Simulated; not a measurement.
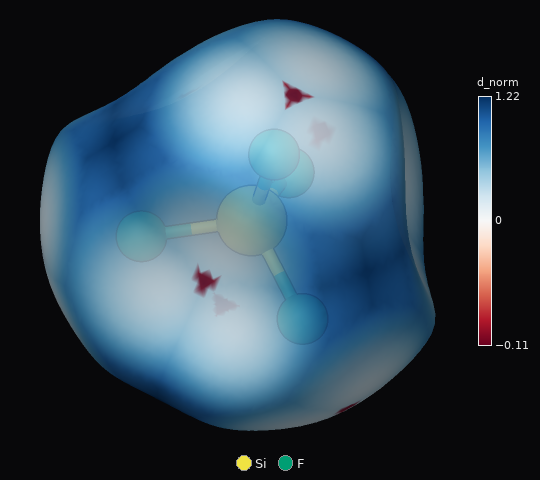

Hirshfeld surface computed for the SiF4 molecule in SiF₄ in space group I-43m, coloured by d_norm.

The surface is where the fragment's share of the procrystal density (the sum of the densities of spherically averaged neutral Hartree-Fock atoms) equals one half. d_i and d_e are the distances from the surface to the nearest nucleus inside and outside; d_norm adds both, each measured against its van der Waals radius (Alvarez: Si 2.19 Å, F 1.46 Å), so red marks contacts shorter than the sum of radii, white equal and blue longer.

Origin of the cell: the geometry relaxed with DFT PBE, scalar-relativistic, plane waves, PAW.

```cif
data_structure
_symmetry_space_group_name_H-M 'P 1'
_symmetry_Int_Tables_number 1
_cell_length_a 5.7884
_cell_length_b 5.7884
_cell_length_c 5.7884
_cell_angle_alpha 90.000
_cell_angle_beta 90.000
_cell_angle_gamma 90.000
_cell_volume 193.95
loop_
_atom_site_label
_atom_site_type_symbol
_atom_site_fract_x
_atom_site_fract_y
_atom_site_fract_z
_atom_site_occupancy
Si1 Si 0.00000 0.00000 0.00000 1
F1 F 0.34270 0.65730 0.34270 1
F2 F 0.15730 0.15730 0.15730 1
F3 F 0.34270 0.34270 0.65730 1
F4 F 0.65730 0.34270 0.34270 1
Si2 Si 0.50000 0.50000 0.50000 1
F5 F 0.84270 0.15730 0.84270 1
F6 F 0.65730 0.65730 0.65730 1
F7 F 0.84270 0.84270 0.15730 1
F8 F 0.15730 0.84270 0.84270 1
```

> Which contact with the surroundings is the closest relative to the atoms' sizes?

Si···F at 3.44 Å, 94 % of the sum of the van der Waals radii.

> How is the surface shared among contacts (both directions of a pair summed)?

F···F 99 %, F···Si 0.6 %.

> Give the size and shape of the surface.

It encloses about 91 Å³, has an area of about 105 Å² and a globularity of 0.93 (1 for a sphere).

Timing: the PBE cell relaxation behind this (5 atoms in its input) took 3.5 s (wall time) on one thread of Intel Xeon 6975P-C (Granite Rapids). The command was `dft run input.yaml --threads 1 --pin off --max-ram 2048MiB --backend cpu --events-out ev --progress --plain --runs-dir out`. The host was shared, and the program was a development build.
